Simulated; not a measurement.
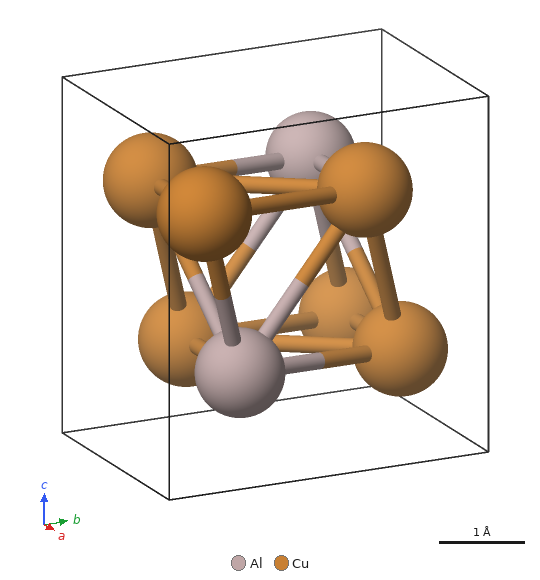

Structure drawing (ball-and-stick), viewed slightly off an axis. The conventional unit cell is drawn as a box. Cell: a = 5.22 Å, b = 5.22 Å, c = 4.24 Å, α = 90.00°, β = 90.00°, γ = 120.00°.

The structure comes from a structure listed in the Materials Project. Earlier steps of the study, as a rule a relaxation of our own, may have changed the cell and positions, so they can lie some per cent off the listed ones. It went into a calculation with the program.

Q: Characterise what is shown.

A: The formula is AlCu3. Space group P6_3/mmc (No. 194), lattice primitive hexagonal. The cell has 8 atoms, namely 2 Al, 6 Cu. Al is coordinated by twelve Cu in an anticuboctahedral arrangement at about 2.6 Å. Cu is coordinated by eight Cu and four Al in an anticuboctahedral arrangement (about 2.6 Å to Cu, 2.6 Å to Al). The bonds build a three-dimensional framework.

Calculation details: DFT PBEsol, scalar-relativistic, plane waves, PAW; wavefunction cutoff 420 eV, a 12×12×10 k-point grid, Gaussian smearing of 0.1 eV, no spin polarisation.

Q: Metal or not?

A: No gap: in this calculation bands cross the Fermi level.

Q: What net charge does each kind of atom have (Bader)?

A: Al +1.43 e; Cu -0.48 e.

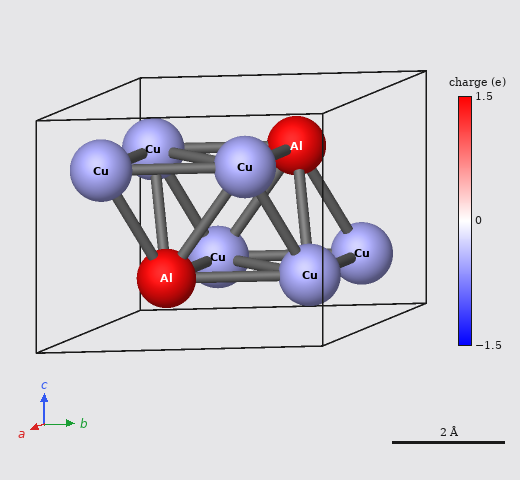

The atoms coloured by those charges. The run's cell of 8 atoms is drawn.

Q: Can this geometry be taken as optimised?

A: No. The largest force is 0.05 eV/Å, on Cu. The pressure is -6.2 GPa, so the cell would contract.

Timing: the PBEsol single point behind this (8 atoms in its input) needed 3.8 min (wall time) on one thread of Intel Xeon Platinum 8259CL (Skylake/Cascade Lake), with a peak memory of 1.2 GiB. The command was `dft run input.yaml --threads 1 --pin off --max-ram 2560MiB --backend cpu --events-out ev --progress --plain --runs-dir out`. The host was shared, so the time is rough. The program was a development build.
